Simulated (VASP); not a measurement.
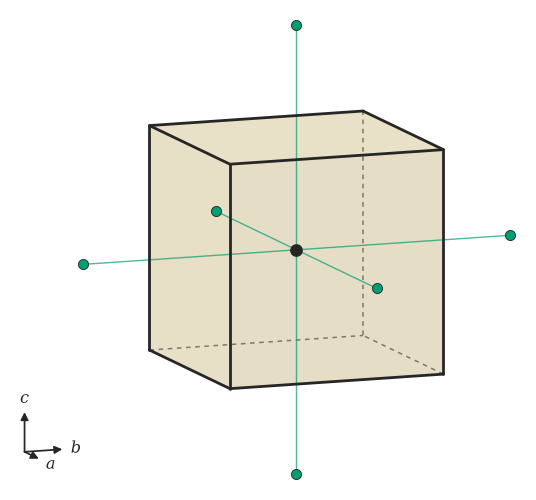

Crystal: TiPbO3, the end point of a relaxation with VASP Kohn-Sham DFT of a periodic cell, RPBE, VASP PAW PBE potentials, recommended (VASP). The Wigner–Seitz cell of the crystal's lattice, with lines to the lattice points that define its faces. Geometry calculated from the standardised cell; symmetry tolerance 0.002 Å.

a = 4.001 Å, b = 4.001 Å, c = 4.001 Å, α = 90.00°, β = 90.00°, γ = 90.00°; lattice centring P.

Question: What is the cell's combinatorial type?

Answer: A parallelepiped: 6 faces (6 with 4 edges), 12 edges, 8 vertices. Its volume is that of the primitive cell, 64.1 Å³.

Question: Which lattice vectors do the faces bisect?

Answer:
```
example  length (Å)  faces  edges of each  area (Å²)
      a        4.00      6              4       16.0
```

The RPBE cell relaxation behind this (5 atoms in its input) needed 64 s on one MPI rank of Intel Xeon Platinum 8488C (Sapphire Rapids). Command: `mpirun -np 1 vasp_std > vasp.out`. The host was shared with other jobs.
